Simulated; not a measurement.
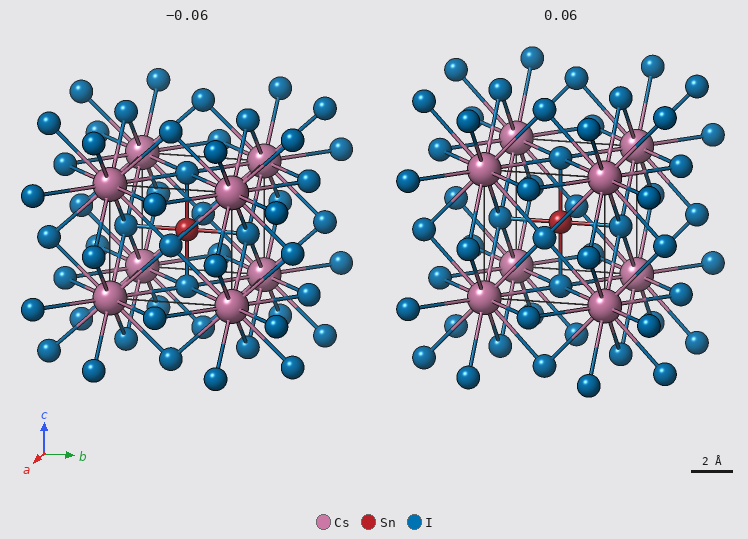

Crystalline CsSnI$_{3}$ (set up in Pm-3m), under uniaxial strain along c (a, b relaxed, atoms fixed by symmetry), with energies (extrapolated to zero smearing) counted from the relaxed crystal, which is the row at zero. The picture shows the first and the last member. Style: ball-and-stick. Shown: the cell of the calculation, slightly off an axis.

Computed with an electronic-structure code: DFT PBEsol, scalar-relativistic, plane waves, PAW. (plane-wave cutoff 420 eV; k-point mesh 6 × 6 × 6; occupations gaussian; smearing width 0.01 eV; no spin polarisation; force threshold 0.008 eV/Å)

| strain | energy (meV/atom) | a (Å) | c (Å) |
| --- | --- | --- | --- |
| −0.06 | 28.86 | 6.173 | 5.766 |
| −0.04 | 11.83 | 6.159 | 5.889 |
| −0.02 | ? | ? | ? |
| 0.0 | 0.00 | 6.134 | 6.134 |
| 0.02 | 2.26 | 6.125 | 6.257 |
| 0.04 | 8.52 | 6.114 | 6.379 |
| 0.06 | 17.86 | 6.105 | 6.502 |

One row is withheld. What does the calculation give there?

Answer. A parabola through three neighbouring rows (−0.06, −0.04, 0.0) gives, with Lagrange weights, (−0.3333)(28.86) + (1.0000)(11.83) + (0.3333)(0.00) = 2.21 meV/atom. The calculation gives 2.80 meV/atom (a = 6.146 Å, c = 6.011 Å). The estimate is 0.59 meV/atom too low. From the first member to the last: I–Sn 2.883 → 3.251 Å, Cs–I 4.224 → 4.459 Å, Cs–I 4.365 → 4.317 Å.

The whole series:

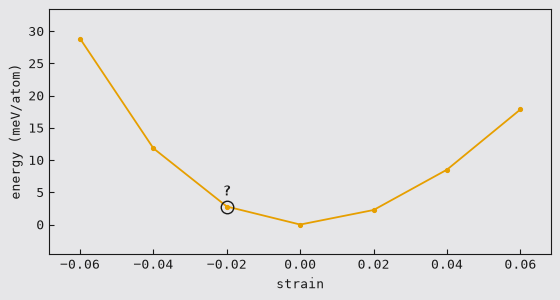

Whether another phase lies lower wasn't checked.

Wall time of the runs with 5 atoms in the input, where recorded: PBEsol single point, 8.6 s; PBEsol cell relaxation (6 runs), 64 to 80 s each. They ran on one thread of Intel Xeon Platinum 8488C (Sapphire Rapids). Launch command: `dft run input.yaml --threads 1 --pin off --max-ram 2560MiB --backend cpu --events-out ev --progress --plain --runs-dir out`. Each time covers all that its run computed. The hosts were shared, and the program was a development build.
